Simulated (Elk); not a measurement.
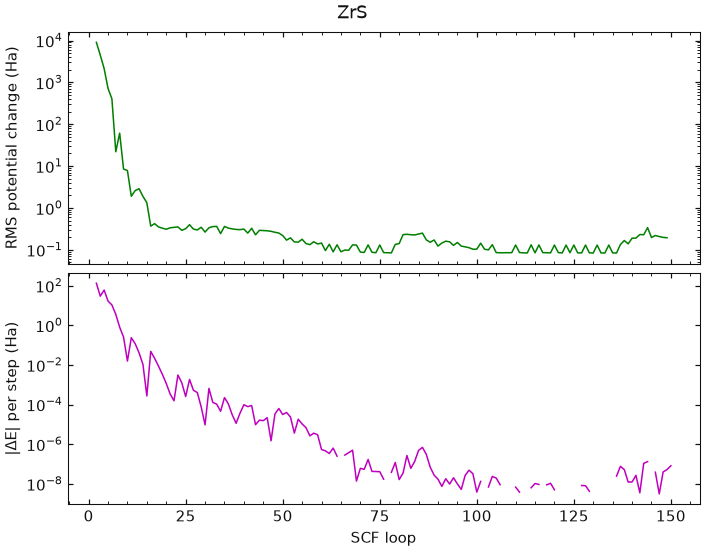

The plot shows the SCF loops of a calculation: RMS potential change, step-to-step change of the total energy. Energy differences below 3 × 10⁻⁹ Ha aren't drawn. The target for the potential change is 10⁻⁶ Ha, and the program also tests an averaged energy change.

The run: ZrS (P4/nmm, 4 atoms in the cell), by DFT, TB-mBJ exchange potential with LDA correlation, all-electron APW+lo, Dirac cores, scalar-relativistic bands (Elk); R·Gmax 8, smearing of 0.054 eV, 8×8×5 k-mesh.

Did the calculation converge?

The run gave up at step 150 without converging. The potential change stalls around 0.1 from about step 30 on.

What is the potential change at the start and at the end?

It starts near 9 × 10³ and ends near 0.2 Ha.

Cost: the Elk run behind this (4 atoms in its input) lasted 15 min of wall time on one thread (processor not recorded).
